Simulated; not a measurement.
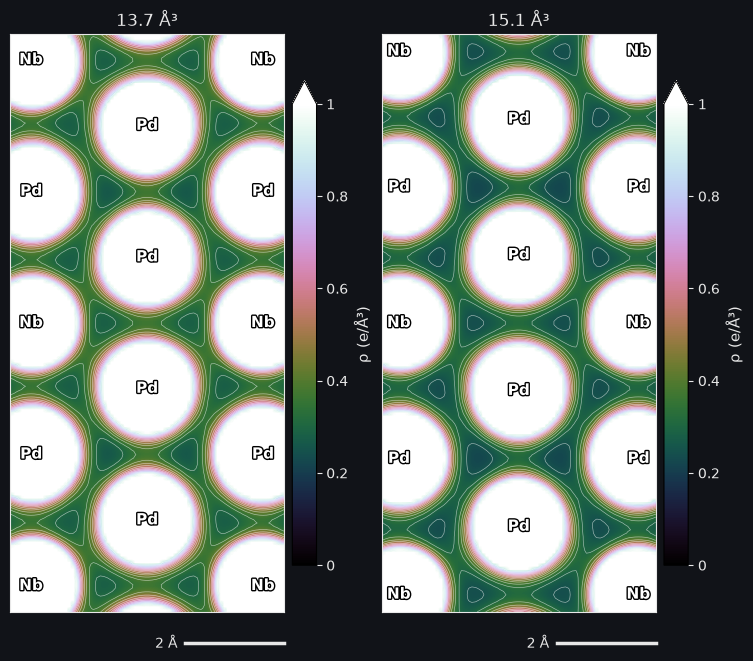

NbPd$_{3}$. The valence pseudo-density of cells scaled evenly to different volumes (given per atom above each panel), on the (110) plane of each (indices in the axes of the cell below), at one length scale and on one colour scale.

Computed without spin polarisation.

Level of theory: DFT PBE, scalar-relativistic, plane waves, PAW.

The largest cell:

```yaml
crystal:
  lattice:
    - [-1.94552, 1.94552, 3.99834]
    - [1.94552, -1.94552, 3.99834]
    - [1.94552, 1.94552, -3.99834]
  atoms:
    - { symbol: Nb, position: [0.00000, 0.00000, 0.00000] }
    - { symbol: Pd, position: [0.75000, 0.25000, 0.50000] }
    - { symbol: Pd, position: [0.25000, 0.75000, 0.50000] }
    - { symbol: Pd, position: [0.50000, 0.50000, 0.00000] }
```

| volume (Å³/atom) | Pd–Pd contact in the plane (Å) | ρ at its midpoint (e/Å³) | pressure (GPa) | 
| --- | --- | --- | --- |
| 13.73 | 2.664 | 0.368 | 34.9 | 
| 14.20 | 2.693 | ? | ? | 
| 15.13 | 2.751 | 0.313 | 6.5 | 

Q: Estimate the missing row, and compare with the calculation.

A: Over the known rows ln ρ falls by 1.86 per Å of Pd–Pd distance (the line through the two), which gives 0.349 e/Å³ at 2.693 Å; the calculation gives 0.349 e/Å³. For the pressure, a straight line in volume between the neighbouring rows gives 25.4 GPa; the calculation gives 23.7, lower because pressure rises ever faster on compression.

Time and hardware: 3 timed runs behind this (PBE fixed-volume relaxation; inputs of 4 atoms) took 83 s to 2 min of wall time each, on one thread of Intel Xeon Platinum 8259CL (Skylake/Cascade Lake). Launch command: `dft run input.yaml --threads 1 --pin off --max-ram 2560MiB --backend cpu --events-out ev --progress --plain --runs-dir out`. The hosts were shared, and the program was a development build.
